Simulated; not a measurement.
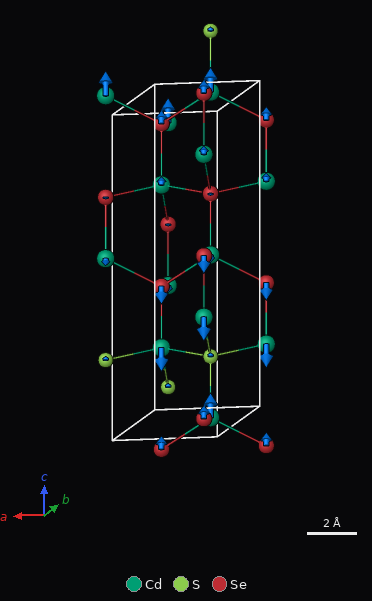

This is a relaxation of a crystal of Cd4Se3S (set up in P3m1). The starting structure is drawn; blue arrows show the displacements, 10 times their true length.

The picture is a ball-and-stick view of the cell of the calculation, seen from a free direction.

Case: superlattice of 1 and 3 planes along [0 0 1].

These are results of an electronic-structure code, DFT PBE, scalar-relativistic, plane waves, PAW, not measurements. Set-up: plane-wave cutoff 420 eV; k-point mesh 9 × 9 × 4; occupations gaussian; smearing width 0.01 eV; no spin polarisation; cell and atoms relaxed; force threshold 0.01 eV/Å; at most 45 steps.

**Atoms of which element are displaced furthest, and by how much?**

Cadmium: up to 0.11 Å, against 0.08 Å for selenium.

**What did the optimiser do to the structure, and how much energy did it gain?**

The energy falls by 6.9 meV per atom in 3 accepted moves (4 points after the start). Largest force component: 0.47 eV/Å at the start, 0.0075 eV/Å at the end. Pressure: 0.10 GPa at the start and −0.01 GPa at the end. At 1 point the geometry stayed and the basis and grid were re-selected for the new cell (energy shift of less than 0.05 meV per atom at most each time). The largest move relative to the cell is that of a Cd atom, 0.11 Å along +c. Largest moves by element: Cd 0.11 Å, Se 0.08 Å, S 0.02 Å. The drawn cell changes at constant volume: a = b 4.340 → 4.336 Å (−0.1 %), c 14.125 → 14.150 Å (+0.2 %). Among the contacts that change: Cd–S 2.660 → 2.572 Å, Cd–S 2.653 → 2.613 Å, Cd–Se 2.660 → 2.687 Å, Cd–Se 2.653 → 2.667 Å. Among the angles between lasting bonds that change: Cd–S–Cd 109.2° → 106.6°, S–Cd–Se 109.2° → 106.6°, S–Cd–S 109.8° → 112.1°. The space group stays P3m1 (No. 156). Cost: 3.8 min on 2 threads of Intel(R) Xeon(R) Platinum 8259CL CPU @ 2.50GHz (Skylake/Cascade Lake), with other jobs on the host, peak memory 1.1 GiB.
